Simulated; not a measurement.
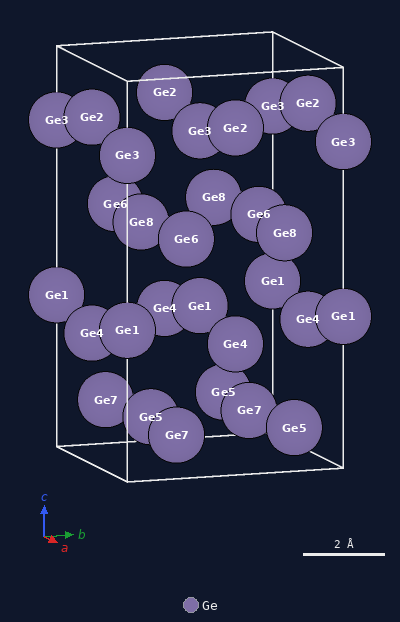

**Figure 1.** The structure (spheres-only view of the cell 2 times as large as that of the calculation, set on its symmetry axes, seen slightly off an axis; atoms are numbered from 1 in the order of the input). An atom can appear more than once, as a periodic image.

**Ge: a changed input and its effect**

System: Ge (Cmm2, 8 atoms in the cell).
Method of the first run: DFT, PBEsol, plane waves, PAW, no spin polarisation.

The structure derives from a Materials Project entry. Text and figures count atoms from 1; the logs count them from 0 in places.

### Input, the first run
```yaml
crystal:
  lattice:
    - [-2.612066564, -2.8511133374, 0.0]
    - [2.612066564, -2.8511133374, 0.0]
    - [0.0, 0.0, 10.1233758587]
  atoms:
    - { symbol: Ge, position: [0.0, 0.0, 0.3785814007] }
    - { symbol: Ge, position: [0.5, 0.5, 0.8662337411] }
    - { symbol: Ge, position: [0.0, 0.0, 0.8148989369] }
    - { symbol: Ge, position: [0.5, 0.5, 0.3272465966] }
    - { symbol: Ge, position: [0.2272617333, 0.2272617333, 0.1090878285] }
    - { symbol: Ge, position: [0.7272617333, 0.7272617333, 0.5967401688] }
    - { symbol: Ge, position: [0.7727382667, 0.7727382667, 0.1090878285] }
    - { symbol: Ge, position: [0.2727382667, 0.2727382667, 0.5967401688] }
basis:
  ecutwfc: 420
kpoints:
  mp_grid: { grid: [12, 12, 5] }
hamiltonian:
  xc: pbesol
scf:
  occupations: { method: tetrahedron_uncorrected }
output:
  forces: true
  eigenvalues: true
  stress: true
```

Command:
```bash
dft run input.yaml --threads 2 --pin off --max-ram 5120MiB --backend cpu --events-out ev --progress --plain --runs-dir out
```

Hardware: 2 threads of Arm Neoverse V2, 24 GiB of memory available, shared host.

### Output, shortened to warnings, some set-up lines, iterations and results (the first run)
```
Basis set: ecut = 420 eV, 2945 PW (Γ), exchange–correlation on 54×54×144 points (8 copies of the dense FFT grid, shifted against one another)
Symmetry: 4 space group operations
k-points: 129 of 720 (time reversal used)
Initial density: superposition of atomic densities (neutral atoms: chi_scale 0, normalization atom), corrected by the library's trained network
[...]
SCF iter   1: F=—  HF=-34026.339867 eV  |F-HF|=—  |Δ(HF+E_count)|=         —  Δρ=2.10e-3  dr2=8.36e-3  ethr=1.77e-3  ⟨swp⟩=6.1  Hψ=30687  notcnv=0  defer=33
SCF iter   2: F=—  HF=-34026.334353 eV  |F-HF|=—  |Δ(HF+E_count)|=   5.51e-3  Δρ=1.10e-3  dr2=3.10e-3  ethr=7.47e-6  ⟨swp⟩=2.1  Hψ=18352  notcnv=0  defer=569
SCF iter   3: F=—  HF=-34026.334242 eV  |F-HF|=—  |Δ(HF+E_count)|=   1.11e-4  Δρ=5.08e-4  dr2=8.23e-4  ethr=2.77e-6  ⟨swp⟩=2.0  Hψ=9002  notcnv=0  defer=569
SCF iter   4: F=—  HF=-34026.334182 eV  |F-HF|=—  |Δ(HF+E_count)|=   6.05e-5  Δρ=9.55e-5  dr2=1.77e-5  ethr=7.35e-7  ⟨swp⟩=2.0  Hψ=9757  notcnv=0  defer=569
SCF iter   5: F=—  HF=-34026.334184 eV  |F-HF|=—  |Δ(HF+E_count)|=   2.35e-6  Δρ=4.63e-5  dr2=3.40e-6  ethr=1.58e-8  ⟨swp⟩=2.1  Hψ=16429  notcnv=0  defer=569
SCF iter   6: F=—  HF=-34026.334181 eV  |F-HF|=—  |Δ(HF+E_count)|=   2.81e-6  Δρ=1.49e-5  dr2=4.65e-7  ethr=3.04e-9  ⟨swp⟩=2.0  Hψ=16410  notcnv=0  defer=569
SCF iter   7: F=—  HF=-34026.334181 eV  |F-HF|=—  |Δ(HF+E_count)|=   3.79e-8  Δρ=5.89e-6  dr2=1.01e-7  ethr=8.93e-11  ⟨swp⟩=6.1  Hψ=30616  notcnv=0
SCF iter   8: F=-34026.334181 eV  HF=-34026.334181 eV  |F-HF|=7.60e-9  |Δ(HF+E_count)|=   1.35e-8  Δρ=1.76e-6  dr2=9.19e-9  ethr=8.93e-11  ⟨swp⟩=3.0  Hψ=23874  notcnv=0
SCF 1 converged in 8 iterations: F = -34026.334181 eV  dr2 = 9.19e-9
SCF converged after 8 iterations
Free energy (F): -34026.334181 eV
Harris-Foulkes:  -34026.334181 eV  (|F-HF|=7.60e-9)
Internal energy: -34026.334146 eV  (E = F + TS)
E sigma→0 (E₀):  -34026.334181 eV
Entropy (-TS):   -0.000035 eV (-0.004 meV/atom)
Fermi energy:    10.791190 eV
--- Per-component energies (eV) ---
  E_band       = -929.103577
  E_kinetic    = 887.516858
  E_local      = -17357.738908  (includes V_loc(G=0)·N_el)
  E_nonlocal   = 3344.022556
  E_hartree    = 7594.726339
  E_xc         = -601.104791
  E_vxc        = -519.056400  (∫ρ·V_xc dr)
  E_paw        = -15815.178622  (= ΣΔE_a)
  E_vpaw       = -2473.297654  (= ΣTr[D̂ρ^β])
  E_aug_tail   = 0.002555  (compensation charges beyond the density's cutoff)
  E_ewald      = -12085.923622
  E_core_change = 7.343490  (= ΣΔE_core)
  E_smearing   = -0.000035  (= −TS)
  E_closure    = -0.000000  (closes the sum)
  Σ components = -34026.334181   (vs F -34026.334181, Δ=0.00e0)
--- Forces (eV/Å), atoms counted from 1 ---
  atom   1  Ge     0.00000000     0.00000000    -0.10369645
  atom   2  Ge     0.00000000     0.00000000     0.46405545
  atom   3  Ge     0.00000000     0.00000000     0.11988826
  atom   4  Ge     0.00000000     0.00000000    -0.11642975
  atom   5  Ge     0.00000000    -0.09930397    -0.24231609
  atom   6  Ge     0.00000000    -0.03850042     0.06040627
  atom   7  Ge     0.00000000     0.09930397    -0.24231609
  atom   8  Ge     0.00000000     0.03850042     0.06040627
  max |Σ_I F_I| component: 2.14e-6 eV/Å
--- Stress (GPa, compression-positive) ---
       -0.466879       0.000000       0.000000
        0.000000      -1.008289       0.000000
        0.000000       0.000000      -2.208760
  P = ⅓ Tr σ = -1.2280 GPa (-12.280 kbar)
```

The input of the second run differs as follows (lines with − go, lines with + come):
```diff
-  occupations: { method: tetrahedron_uncorrected }
+  occupations: { method: gaussian, width: 0.15 }
```

What does this change do to the results?

The total energy of the second run is 19.8 meV per atom lower, which measures the change of settings and not a stability. The pressure goes from −1.23 to −1.40 GPa. The largest force goes from 0.464 to 0.423 eV/Å. The number of SCF iterations is the same.

### Output, shortened to warnings, some set-up lines, iterations and results (the second run)
```
Basis set: ecut = 420 eV, 2945 PW (Γ), exchange–correlation on 54×54×144 points (8 copies of the dense FFT grid, shifted against one another)
Symmetry: 4 space group operations
k-points: 129 of 720 (time reversal used)
Initial density: superposition of atomic densities (neutral atoms: chi_scale 0, normalization atom), corrected by the library's trained network
[...]
SCF iter   1: F=—  HF=-34026.516166 eV  |F-HF|=—  |Δ(HF+E_count)|=         —  Δρ=2.09e-3  dr2=1.01e-2  ethr=1.77e-3  ⟨swp⟩=5.3  Hψ=30175  notcnv=0  defer=32
SCF iter   2: F=—  HF=-34026.510540 eV  |F-HF|=—  |Δ(HF+E_count)|=   5.63e-3  Δρ=1.17e-3  dr2=4.02e-3  ethr=9.04e-6  ⟨swp⟩=2.5  Hψ=16789  notcnv=0  defer=28
SCF iter   3: F=—  HF=-34026.510327 eV  |F-HF|=—  |Δ(HF+E_count)|=   2.13e-4  Δρ=4.81e-4  dr2=9.02e-4  ethr=3.59e-6  ⟨swp⟩=1.0  Hψ=8184  notcnv=0  defer=28
SCF iter   4: F=—  HF=-34026.510253 eV  |F-HF|=—  |Δ(HF+E_count)|=   7.35e-5  Δρ=9.59e-5  dr2=2.24e-5  ethr=8.05e-7  ⟨swp⟩=2.0  Hψ=8713  notcnv=0  defer=28
SCF iter   5: F=—  HF=-34026.510255 eV  |F-HF|=—  |Δ(HF+E_count)|=   1.91e-6  Δρ=6.01e-5  dr2=5.29e-6  ethr=2.00e-8  ⟨swp⟩=2.0  Hψ=15430  notcnv=0  defer=28
SCF iter   6: F=—  HF=-34026.510252 eV  |F-HF|=—  |Δ(HF+E_count)|=   3.67e-6  Δρ=2.03e-5  dr2=7.49e-7  ethr=4.72e-9  ⟨swp⟩=2.0  Hψ=15415  notcnv=0  defer=28
SCF iter   7: F=—  HF=-34026.510252 eV  |F-HF|=—  |Δ(HF+E_count)|=   1.67e-7  Δρ=1.11e-5  dr2=1.83e-7  ethr=6.69e-10  ⟨swp⟩=2.0  Hψ=15422  notcnv=0  defer=28
SCF iter   8: F=-34026.510251 eV  HF=-34026.510251 eV  |F-HF|=1.59e-8  |Δ(HF+E_count)|=   6.49e-8  Δρ=1.88e-6  dr2=2.10e-8  ethr=8.93e-11  ⟨swp⟩=6.9  Hψ=30750  notcnv=0
SCF 1 converged in 8 iterations: F = -34026.510251 eV  dr2 = 2.10e-8
SCF converged after 8 iterations
Free energy (F): -34026.510251 eV
Harris-Foulkes:  -34026.510251 eV  (|F-HF|=1.59e-8)
Internal energy: -34026.474440 eV  (E = F + TS)
E sigma→0 (E₀):  -34026.492346 eV
Entropy (-TS):   -0.035812 eV (-4.476 meV/atom)
Fermi energy:    10.790829 eV
--- Per-component energies (eV) ---
  E_band       = -929.512834
  E_kinetic    = 887.306283
  E_local      = -17357.365752  (includes V_loc(G=0)·N_el)
  E_nonlocal   = 3343.979072
  E_hartree    = 7594.428301
  E_xc         = -601.080961
  E_vxc        = -519.026415  (∫ρ·V_xc dr)
  E_paw        = -15815.163805  (= ΣΔE_a)
  E_vpaw       = -2473.265613  (= ΣTr[D̂ρ^β])
  E_aug_tail   = 0.002555  (compensation charges beyond the density's cutoff)
  E_ewald      = -12085.923622
  E_core_change = 7.343490  (= ΣΔE_core)
  E_smearing   = -0.035812  (= −TS)
  E_closure    = 0.000000  (closes the sum)
  Σ components = -34026.510251   (vs F -34026.510251, Δ=0.00e0)
--- Forces (eV/Å), atoms counted from 1 ---
  atom   1  Ge     0.00000000     0.00000000    -0.14518328
  atom   2  Ge     0.00000000     0.00000000     0.42332150
  atom   3  Ge     0.00000000     0.00000000     0.17914339
  atom   4  Ge     0.00000000     0.00000000    -0.06901013
  atom   5  Ge     0.00000000    -0.07304366    -0.25488264
  atom   6  Ge     0.00000000    -0.00617668     0.06074568
  atom   7  Ge     0.00000000     0.07304366    -0.25488264
  atom   8  Ge     0.00000000     0.00617668     0.06074568
  max |Σ_I F_I| component: 2.42e-6 eV/Å
--- Stress (GPa, compression-positive) ---
       -0.551492       0.000000       0.000000
        0.000000      -1.025369       0.000000
        0.000000       0.000000      -2.620655
  P = ⅓ Tr σ = -1.3992 GPa (-13.992 kbar)
```

### The two runs side by side

| quantity | the first run | the second run |
| --- | --- | --- |
| outcome | converged | converged |
| free energy per atom (eV) | −4253.2918 | −4253.3138 |
| energy per atom, smearing taken to zero (eV) | −4253.2918 | −4253.3115 |
| gap on the mesh (eV) | 0.00 | 0.00 |
| pressure (GPa) | −1.23 | −1.40 |
| largest force (eV/Å) | 0.464 | 0.423 |
| SCF iterations | 8 | 8 |
| irreducible k-points | 129 | 129 |
| plane waves at Γ | 2945 | 2945 |
| wall time (shared host) | 58 s | 55 s |
